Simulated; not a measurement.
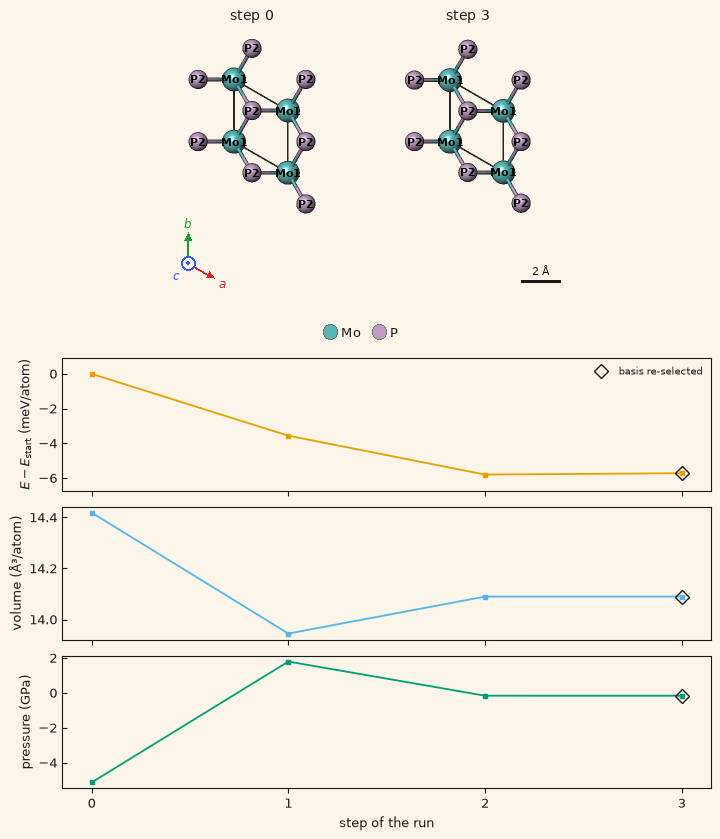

First and last geometry of a relaxation of a crystal of MoP (set up in P-6m2) (coarse preliminary run), with the history of the run. A ball-and-stick model of the cell of the calculation, seen along the c axis.

These are results of DFT PBE+D3(BJ), scalar-relativistic, plane waves, PAW, not measurements. (plane-wave cutoff 420 eV; k-point mesh 6 × 6 × 6; occupations gaussian; smearing width 0.1 eV; no spin polarisation; cell and atoms relaxed; force threshold 0.04 eV/Å; at most 70 steps)

What do the curves and the structures tell?

It converged. The atoms keep their places relative to the cell (all moves are under 0.005 Å). Cell: a = b 3.235 → 3.202 Å (−1.0 %), c 3.182 → 3.174 Å (−0.2 %). Volume −2.3 %. Among the contacts that change: Mo1–P2 2.453 → 2.436 Å. The space group stays P-6m2 (No. 187). After 2 accepted moves (3 points after the start) the energy has fallen by 5.7 meV per atom. All forces vanish by symmetry, so only the cell relaxes. Pressure: −5.13 GPa at the start and −0.16 GPa at the end. At 1 point the geometry stayed and the basis and grid were re-selected for the new cell (energy shift of 0.1 meV per atom at most each time).

```json
{"step": "0", "E − E(0), meV/atom": "0.00", "pressure, GPa": "-5.13", "volume, Å³/atom": "14.419", "note": ""}
{"step": "1", "E − E(0), meV/atom": "-3.56", "pressure, GPa": "1.79", "volume, Å³/atom": "13.945", "note": ""}
{"step": "2", "E − E(0), meV/atom": "-5.80", "pressure, GPa": "-0.16", "volume, Å³/atom": "14.090", "note": ""}
{"step": "3", "E − E(0), meV/atom": "-5.72", "pressure, GPa": "-0.16", "volume, Å³/atom": "14.090", "note": "same geometry, new basis"}
```

Timing: the PBE+D3(BJ) cell relaxation behind this (2 atoms in its input) took 5.5 s of wall time on one thread of Arm Neoverse V1, with a peak memory of 0.29 GiB. The command was `dft run input.yaml --threads 1 --pin off --max-ram 2048MiB --backend cpu --events-out ev --progress --plain --runs-dir out`. The host was shared with other jobs. The program was a development build.
